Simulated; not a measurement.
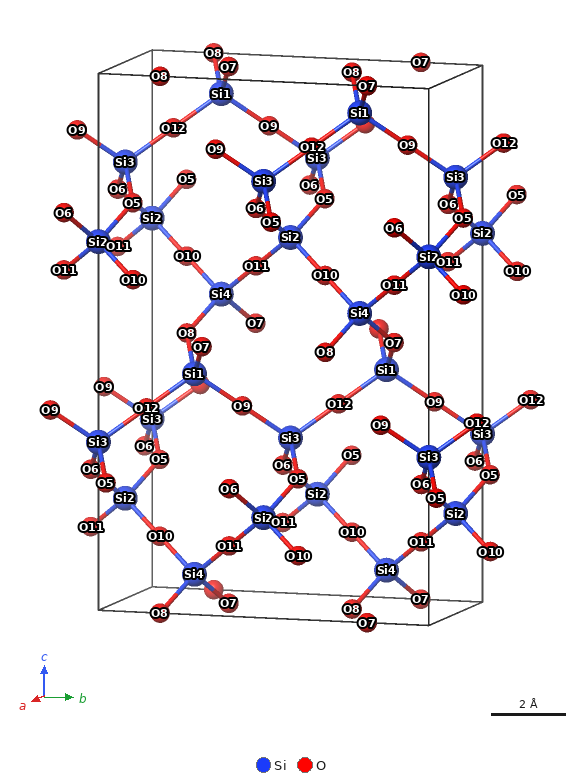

Fig. 1: The structure as given in the input (ball-and-stick view of the cell 4 times as large as that of the calculation, set on its symmetry axes, seen slightly off an axis; bonded neighbours outside the cell are drawn too; atoms are numbered from 1 in the order of the input). An atom can appear more than once, as a periodic image. Near neighbours in the periodic cell (some may lie outside the picture): Si has 4 O at 1.60 to 1.62 Å; O has 2 Si at 1.60 to 1.62 Å.

## SiO2: a changed input and its effect

System: SiO2 (Fddd, 12 atoms in the cell).
Method of run A: Kohn-Sham DFT of a periodic cell, PBE, built-in PAW, no spin polarisation.

The structure derives from a Materials Project entry. Text and figures count atoms from 1; the logs count them from 0 in places.

Input file, run A:
```yaml
crystal:
  lattice:
    - [0.0, 4.71625711, 7.3627753715]
    - [2.3595806657, 0.0, 7.3627753715]
    - [2.3595806657, 4.71625711, 0.0]
  atoms:
    - { symbol: Si, position: [0.93676892, 0.93676892, 0.56323108] }
    - { symbol: Si, position: [0.68676892, 0.68676892, 0.31323108] }
    - { symbol: Si, position: [0.31323108, 0.31323108, 0.68676892] }
    - { symbol: Si, position: [0.56323108, 0.56323108, 0.93676892] }
    - { symbol: O, position: [0.0634396, 0.4365604, 0.0634396] }
    - { symbol: O, position: [0.4365604, 0.0634396, 0.4365604] }
    - { symbol: O, position: [0.8134396, 0.1865604, 0.8134396] }
    - { symbol: O, position: [0.1865604, 0.8134396, 0.1865604] }
    - { symbol: O, position: [0.125, 0.625, 0.625] }
    - { symbol: O, position: [0.625, 0.625, 0.625] }
    - { symbol: O, position: [0.625, 0.625, 0.125] }
    - { symbol: O, position: [0.625, 0.125, 0.625] }
hamiltonian:
  xc: pbe
  pseudopotentials: { kind: paw }
kpoints:
  mp_grid: { grid: [12, 12, 12] }
scf:
  occupations: { method: fermi_dirac, width: 0.05 }
output:
  forces: true
  stress: true
  eigenvalues: true
```

Command:
```bash
dft run input.yaml --threads 4 --pin off --max-ram 11264MiB --backend cpu --events-out ev --progress --plain --runs-dir out
```

Hardware: 4 threads of Arm Neoverse V2, 24 GiB of memory available, shared host.

Output, shortened to warnings, some set-up lines, iterations and results (run A):
```
Basis set: ecut = 420 eV, 3169 PW (Γ), exchange–correlation on 120×108×72 points (8 copies of the dense FFT grid, shifted against one another)
Symmetry: 8 space group operations
k-points: 280 of 1728
Initial density: superposition of atomic densities (neutral atoms: chi_scale 0, normalization atom), corrected by the library's trained network
[...]
SCF iter   1: F=—  HF=-7096.125857 eV  |F-HF|=—  |Δ(HF+E_count)|=         —  Δρ=1.49e-3  dr2=2.65e-3  ethr=1.77e-3  ⟨swp⟩=6.7  Hψ=64408  notcnv=0  defer=520
SCF iter   2: F=—  HF=-7096.128266 eV  |F-HF|=—  |Δ(HF+E_count)|=   2.41e-3  Δρ=6.10e-4  dr2=2.31e-4  ethr=4.15e-6  ⟨swp⟩=2.1  Hψ=22113  notcnv=0  defer=935
SCF iter   3: F=—  HF=-7096.128906 eV  |F-HF|=—  |Δ(HF+E_count)|=   6.40e-4  Δρ=2.96e-4  dr2=7.82e-5  ethr=3.60e-7  ⟨swp⟩=2.9  Hψ=21244  notcnv=0  defer=248
SCF iter   4: F=—  HF=-7096.129115 eV  |F-HF|=—  |Δ(HF+E_count)|=   2.09e-4  Δρ=3.58e-5  dr2=2.04e-6  ethr=1.22e-7  ⟨swp⟩=2.0  Hψ=18903  notcnv=0  defer=248
SCF iter   5: F=—  HF=-7096.129119 eV  |F-HF|=—  |Δ(HF+E_count)|=   3.67e-6  Δρ=1.27e-5  dr2=2.36e-7  ethr=3.18e-9  ⟨swp⟩=2.1  Hψ=16881  notcnv=0  defer=248
SCF iter   6: F=—  HF=-7096.129119 eV  |F-HF|=—  |Δ(HF+E_count)|=   2.40e-7  Δρ=1.08e-5  dr2=1.37e-7  ethr=1.56e-10  ⟨swp⟩=11.2  Hψ=58880  notcnv=0
SCF iter   7: F=-7096.129119 eV  HF=-7096.129119 eV  |F-HF|=5.29e-9  |Δ(HF+E_count)|=   3.06e-8  Δρ=2.32e-6  dr2=5.78e-9  ethr=1.56e-10  ⟨swp⟩=4.7  Hψ=38583  notcnv=0
SCF 1 converged in 7 iterations: F = -7096.129119 eV  dr2 = 5.78e-9
SCF converged after 7 iterations
Free energy (F): -7096.129119 eV
Harris-Foulkes:  -7096.129119 eV  (|F-HF|=5.29e-9)
Internal energy: -7096.129119 eV  (E = F + TS)
E sigma→0 (E₀):  -7096.129119 eV
Fermi energy:    4.787225 eV
--- Per-component energies (eV) ---
  E_band       = -325.224966
  E_kinetic    = 1613.119736
  E_local      = -4269.907615  (includes V_loc(G=0)·N_el)
  E_nonlocal   = 481.459618
  E_hartree    = 1553.125870
  E_xc         = -817.366380
  E_vxc        = -948.763928  (∫ρ·V_xc dr)
  E_paw        = -3325.923409  (= ΣΔE_a)
  E_vpaw       = -307.403767  (= ΣTr[D̂ρ^β])
  E_aug_tail   = 0.020939  (compensation charges beyond the density's cutoff)
  E_ewald      = -2330.657877
  E_smearing   = -0.000000  (= −TS)
  E_closure    = -0.000000  (closes the sum)
  Σ components = -7096.129119   (vs F -7096.129119, Δ=0.00e0)
--- Forces (eV/Å), atoms counted from 1 ---
  atom   1  Si     0.00000000     0.00000000     0.06808953
  atom   2  Si    -0.00000000     0.00000000     0.06808953
  atom   3  Si    -0.00000000     0.00000000    -0.06808953
  atom   4  Si     0.00000000    -0.00000000    -0.06808953
  atom   5  O     -0.00000000     0.36601979    -0.00000000
  atom   6  O      0.00000000    -0.36601979     0.00000000
  atom   7  O      0.00000000     0.36601979     0.00000000
  atom   8  O      0.00000000    -0.36601979     0.00000000
  atom   9  O      0.00000000     0.00000000     0.00000000
  atom  10  O      0.00000000    -0.00000000    -0.00000000
  atom  11  O      0.00000000     0.00000000     0.00000000
  atom  12  O      0.00000000    -0.00000000     0.00000000
  max |Σ_I F_I| component: 1.39e-17 eV/Å
--- Stress (GPa, compression-positive) ---
        4.867638       0.000000      -0.000000
        0.000000       5.141686       0.000000
       -0.000000       0.000000       4.963881
  P = ⅓ Tr σ = 4.9911 GPa (49.911 kbar)
```

The input of run B differs as follows (lines with − go, lines with + come):
```diff
-  mp_grid: { grid: [12, 12, 12] }
+  mp_grid: { grid: [7, 7, 7] }
+basis:
+  ecutwfc: "600 eV"
```

What does this change do to the results?

The free energy of run B is 3.9 meV per atom lower, the joint effect of these numerical settings. The SCF takes 6 iterations against 7. The irreducible k-points go from 280 to 64. The plane waves at Γ go from 3169 to 5503. On the same kind of shared host run B took about 0.35 times as long.

Output, shortened to warnings, some set-up lines, iterations and results (run B):
```
Basis set: ecut = 600 eV, 5503 PW (Γ), exchange–correlation on 144×128×90 points (8 copies of the dense FFT grid, shifted against one another)
Symmetry: 8 space group operations
k-points: 64 of 343
Initial density: superposition of atomic densities (neutral atoms: chi_scale 0, normalization atom), corrected by the library's trained network
[...]
SCF iter   1: F=—  HF=-7096.173373 eV  |F-HF|=—  |Δ(HF+E_count)|=         —  Δρ=1.56e-3  dr2=2.48e-3  ethr=1.77e-3  ⟨swp⟩=6.8  Hψ=14887  notcnv=0  defer=114
SCF iter   2: F=—  HF=-7096.174894 eV  |F-HF|=—  |Δ(HF+E_count)|=   1.52e-3  Δρ=7.42e-4  dr2=2.62e-4  ethr=3.87e-6  ⟨swp⟩=2.0  Hψ=4883  notcnv=0  defer=204
SCF iter   3: F=—  HF=-7096.175316 eV  |F-HF|=—  |Δ(HF+E_count)|=   4.22e-4  Δρ=3.17e-4  dr2=8.30e-5  ethr=4.09e-7  ⟨swp⟩=2.5  Hψ=4549  notcnv=0  defer=54
SCF iter   4: F=—  HF=-7096.175431 eV  |F-HF|=—  |Δ(HF+E_count)|=   1.15e-4  Δρ=4.18e-5  dr2=2.83e-6  ethr=1.30e-7  ⟨swp⟩=2.0  Hψ=3983  notcnv=0  defer=54
SCF iter   5: F=—  HF=-7096.175435 eV  |F-HF|=—  |Δ(HF+E_count)|=   4.77e-6  Δρ=1.09e-5  dr2=2.01e-7  ethr=4.43e-9  ⟨swp⟩=2.0  Hψ=4020  notcnv=0  defer=54
SCF iter   6: F=-7096.175436 eV  HF=-7096.175436 eV  |F-HF|=2.58e-9  |Δ(HF+E_count)|=   2.81e-7  Δρ=4.38e-6  dr2=2.19e-8  ethr=1.56e-10  ⟨swp⟩=10.4  Hψ=12161  notcnv=0
SCF 1 converged in 6 iterations: F = -7096.175436 eV  dr2 = 2.19e-8
SCF converged after 6 iterations
Free energy (F): -7096.175436 eV
Harris-Foulkes:  -7096.175436 eV  (|F-HF|=2.58e-9)
Internal energy: -7096.175436 eV  (E = F + TS)
E sigma→0 (E₀):  -7096.175436 eV
Fermi energy:    4.774517 eV
--- Per-component energies (eV) ---
  E_band       = -325.190476
  E_kinetic    = 1612.129499
  E_local      = -4269.837385  (includes V_loc(G=0)·N_el)
  E_nonlocal   = 482.327230
  E_hartree    = 1553.130067
  E_xc         = -817.106925
  E_vxc        = -948.431361  (∫ρ·V_xc dr)
  E_paw        = -3326.165193  (= ΣΔE_a)
  E_vpaw       = -307.640562  (= ΣTr[D̂ρ^β])
  E_aug_tail   = 0.005148  (compensation charges beyond the density's cutoff)
  E_ewald      = -2330.657877
  E_smearing   = -0.000000  (= −TS)
  E_closure    = 0.000000  (closes the sum)
  Σ components = -7096.175436   (vs F -7096.175436, Δ=0.00e0)
--- Forces (eV/Å), atoms counted from 1 ---
  atom   1  Si     0.00000000     0.00000000     0.06796174
  atom   2  Si    -0.00000000     0.00000000     0.06796174
  atom   3  Si    -0.00000000     0.00000000    -0.06796174
  atom   4  Si     0.00000000    -0.00000000    -0.06796174
  atom   5  O     -0.00000000     0.36644596    -0.00000000
  atom   6  O      0.00000000    -0.36644596     0.00000000
  atom   7  O      0.00000000     0.36644596     0.00000000
  atom   8  O      0.00000000    -0.36644596     0.00000000
  atom   9  O     -0.00000000     0.00000000     0.00000000
  atom  10  O     -0.00000000    -0.00000000     0.00000000
  atom  11  O      0.00000000     0.00000000    -0.00000000
  atom  12  O     -0.00000000     0.00000000    -0.00000000
  max |Σ_I F_I| component: 1.11e-16 eV/Å
--- Stress (GPa, compression-positive) ---
        4.874421       0.000000      -0.000000
        0.000000       5.143296       0.000000
       -0.000000       0.000000       4.968732
  P = ⅓ Tr σ = 4.9955 GPa (49.955 kbar)
```

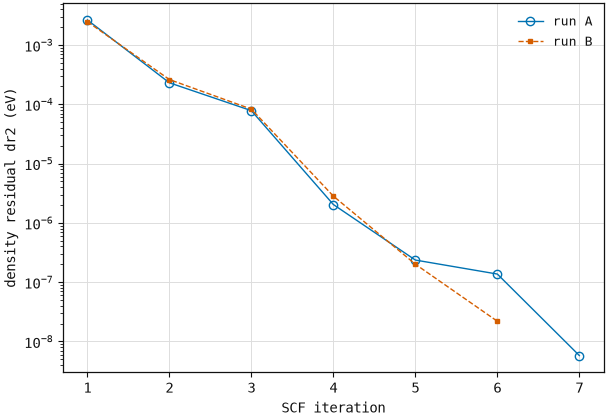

Fig. 2: Convergence of the two runs: density residual dr2 against the SCF iteration. Run A takes 7 iterations in all, and run B takes 6.

The two runs side by side:

| quantity | run A | run B |
| --- | --- | --- |
| outcome | converged | converged |
| free energy per atom (eV) | −591.3441 | −591.3480 |
| gap on the mesh (eV) | 5.78 | 5.78 |
| pressure (GPa) | 4.99 | 5.00 |
| largest force (eV/Å) | 0.366 | 0.366 |
| SCF iterations | 7 | 6 |
| irreducible k-points | 280 | 64 |
| plane waves at Γ | 3169 | 5503 |
| wall time (shared host) | 26 s | 9 s |
